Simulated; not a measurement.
**A series of single points on BN**

System: BN (P3m1, 4 atoms in the cell).
Method: DFT LDA, scalar-relativistic, plane waves, PAW, no spin polarisation.

The 6 runs differ only in the geometry, by a shift of atoms along one path in a fixed cell. The shift s is measured from run 4: B1 moves along the Cartesian direction (0.00, 0.00, 1.00). The structure derives from a Materials Project entry.

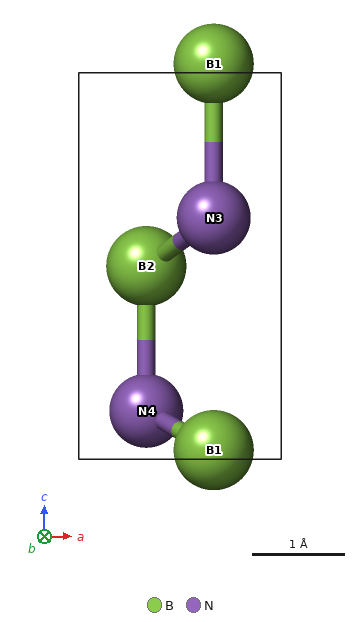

Figure 1. The structure of run 4 (ball-and-stick view of the cell of the calculation, along the b axis; atoms are numbered from 1 in the order of the input).

**Input of run 4**
```yaml
crystal:
  lattice:
    - [2.5539396017, 0.0, 0.0]
    - [-1.2769698009, 2.2117765748, 0.0]
    - [0.0, 0.0, 4.226855]
  atoms:
    - { symbol: B, position: [0.6666666667, 0.3333333333, 1.0233822518] }
    - { symbol: B, position: [0.3333333333, 0.6666666667, 0.499724] }
    - { symbol: "N", position: [0.6666666667, 0.3333333333, 0.625276] }
    - { symbol: "N", position: [0.3333333333, 0.6666666667, 0.125276] }
basis:
  ecutwfc: 420
kpoints:
  mp_grid: { grid: [12, 12, 6] }
hamiltonian:
  xc: lda
scf:
  occupations: { method: gaussian, width: 0.05 }
output:
  forces: true
  stress: true
  eigenvalues: true
```

Command:
```bash
dft run input.yaml --threads 2 --pin off --max-ram 5120MiB --backend cpu --events-out ev --progress --plain --runs-dir out
```

Lattice vectors (Å) and fractional positions of run 4:
```
   2.553940    0.000000    0.000000
  -1.276970    2.211777    0.000000
   0.000000    0.000000    4.226855
B   0.666667  0.333333  1.023382
B   0.333333  0.666667  0.499724
N   0.666667  0.333333  0.625276
N   0.333333  0.666667  0.125276
```

Run 3 differs from it as follows:
```diff
-    - { symbol: B, position: [0.6666666667, 0.3333333333, 1.0233822518] }
+    - { symbol: B, position: [0.6666666667, 0.3333333333, 1.0115531259] }
```

**Results, with one run withheld**

| run | shift s of B1 (Å) | free energy per atom, from the lowest run given (meV) | pressure (GPa) | gap on the mesh (eV) | force along the path (eV/Å) |
| --- | --- | --- | --- | --- | --- |
| 1 | −0.2000 | 36.15 | −12.42 | 4.05 | 3.984 |
| 2 | −0.1500 | 0.00 | −13.58 | 4.56 | 1.853 |
| 3 | −0.0500 | ? | ? | ? | ? |
| 4 | 0.0000 | 26.01 | −11.85 | 5.30 | −2.852 |
| 5 | 0.0750 | 94.59 | −9.06 | 5.02 | −4.375 |
| 6 | 0.1000 | 123.19 | −7.97 | 4.76 | −4.766 |

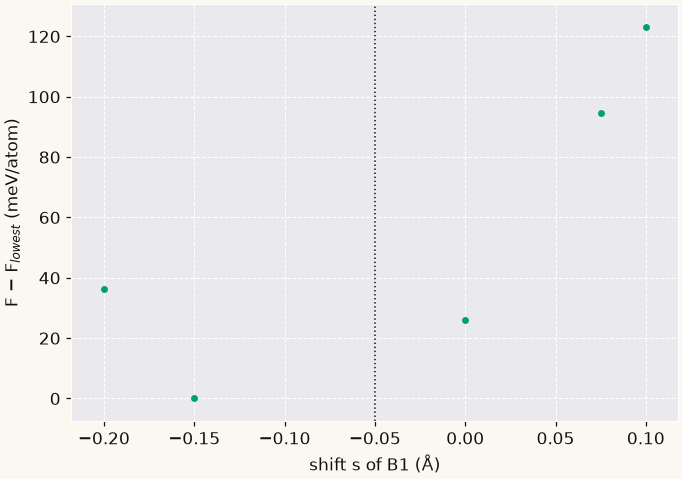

Figure 2. Free energy per atom of the runs given; the dotted line marks run 3.

What should run 3 give?

A cubic polynomial in the coordinate, fitted to the 5 runs given, misses them by at most 0.07 meV per atom. With x = s + 0.0350, it reads F = 4.735 + 491.96 x + 3429.9 x² − 4273.8 x³ (meV per atom). At run 3 it gives −1.86 meV per atom, and the run itself gives −1.69. The slope of the fit gives a force −dF/ds of −1.545 eV/Å along the path (summed over the atoms that move), and the printed forces give −1.539 eV/Å. The fit has its minimum at s = −0.0990 Å. The gap on the mesh lies between 4.05 eV (run 1) and 5.30 eV (run 4); run 3 has 5.28 eV. These are gaps of this functional on this mesh, which can miss the band edges; they aren't the measured gap.

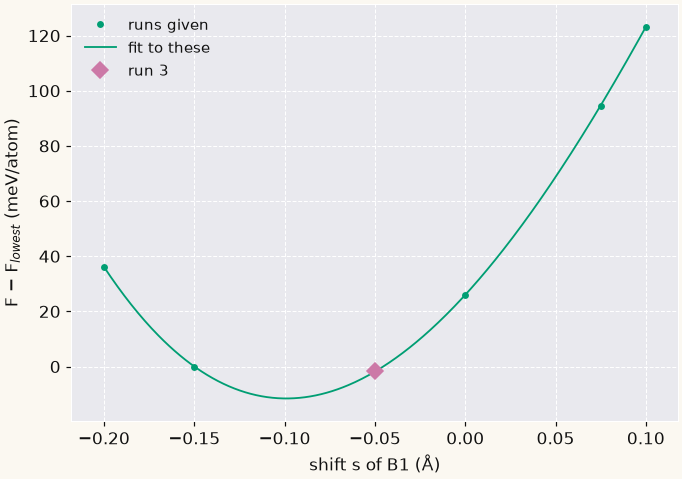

Figure 3. The fit and the withheld run.

**Output, shortened to warnings, some set-up lines, iterations and results (run 3)**
```
Basis set: ecut = 420 eV, 465 PW (Γ)
Symmetry: 6 space group operations
k-points: 100 of 864 (time reversal used)
Initial density: superposition of atomic densities (neutral atoms: chi_scale 0, normalization atom), corrected by the library's trained network
[...]
SCF iter   1: F=—  HF=-1052.794358 eV  |F-HF|=—  |Δ(HF+E_count)|=         —  Δρ=9.62e-3  dr2=1.76e-2  ethr=1.77e-3  ⟨swp⟩=5.2  Hψ=6300  notcnv=0
SCF iter   2: F=—  HF=-1052.789373 eV  |F-HF|=—  |Δ(HF+E_count)|=   4.98e-3  Δρ=3.89e-3  dr2=1.60e-3  ethr=1.10e-4  ⟨swp⟩=2.9  Hψ=3046  notcnv=0
SCF iter   3: F=—  HF=-1052.788884 eV  |F-HF|=—  |Δ(HF+E_count)|=   4.89e-4  Δρ=1.55e-3  dr2=1.93e-4  ethr=9.98e-6  ⟨swp⟩=2.1  Hψ=1843  notcnv=0
SCF iter   4: F=—  HF=-1052.788841 eV  |F-HF|=—  |Δ(HF+E_count)|=   4.29e-5  Δρ=4.03e-4  dr2=3.71e-5  ethr=1.21e-6  ⟨swp⟩=2.9  Hψ=1945  notcnv=0
SCF iter   5: F=—  HF=-1052.788831 eV  |F-HF|=—  |Δ(HF+E_count)|=   9.93e-6  Δρ=4.56e-5  dr2=1.84e-7  ethr=2.32e-7  ⟨swp⟩=2.2  Hψ=1749  notcnv=0
SCF iter   6: F=-1052.788831 eV  HF=-1052.788831 eV  |F-HF|=6.39e-10  |Δ(HF+E_count)|=   4.29e-8  Δρ=7.84e-6  dr2=5.38e-9  ethr=6.25e-10  ⟨swp⟩=5.0  Hψ=5604  notcnv=0
SCF 1 converged in 6 iterations: F = -1052.788831 eV  dr2 = 5.38e-9
SCF converged after 6 iterations
Free energy (F): -1052.788831 eV
Harris-Foulkes:  -1052.788831 eV  (|F-HF|=6.39e-10)
Internal energy: -1052.788831 eV  (E = F + TS)
E sigma→0 (E₀):  -1052.788831 eV
Fermi energy:    13.521558 eV
--- Per-component energies (eV) ---
  E_band       = 47.651244
  E_kinetic    = 369.297365
  E_local      = -357.656370  (includes V_loc(G=0)·N_el)
  E_nonlocal   = 116.914088
  E_hartree    = 98.829503
  E_xc         = -184.875204
  E_vxc        = -230.778784  (∫ρ·V_xc dr)
  E_paw        = -382.562088  (= ΣΔE_a)
  E_vpaw       = -47.784162  (= ΣTr[D̂ρ^β])
  E_aug_tail   = 0.000193  (compensation charges beyond the density's cutoff)
  E_ewald      = -712.988075
  E_core_change = 0.251757  (= ΣΔE_core)
  E_smearing   = -0.000000  (= −TS)
  E_closure    = 0.000000  (closes the sum)
  Σ components = -1052.788831   (vs F -1052.788831, Δ=0.00e0)
--- Forces (eV/Å), atoms counted from 1 ---
  atom   1  B      0.00000000     0.00000000    -1.53901156
  atom   2  B     -0.00000000    -0.00000000     0.59088928
  atom   3  N     -0.00000000    -0.00000000     0.25695815
  atom   4  N      0.00000000     0.00000000     0.69115289
  max |Σ_I F_I| component: 1.12e-5 eV/Å
--- Stress (GPa, compression-positive) ---
      -13.141812      -0.000000      -0.000000
       -0.000000     -13.141812      -0.000000
       -0.000000      -0.000000     -13.069359
  P = ⅓ Tr σ = -13.1177 GPa (-131.177 kbar)
```

Run times: 6 timed runs behind this (LDA single point; inputs of 4 atoms) took 1.4 to 1.9 s of wall time each (median 1.8 s), on 2 threads of Intel Xeon Platinum 8259CL (Skylake/Cascade Lake). The hosts were shared, and the program was a development build.
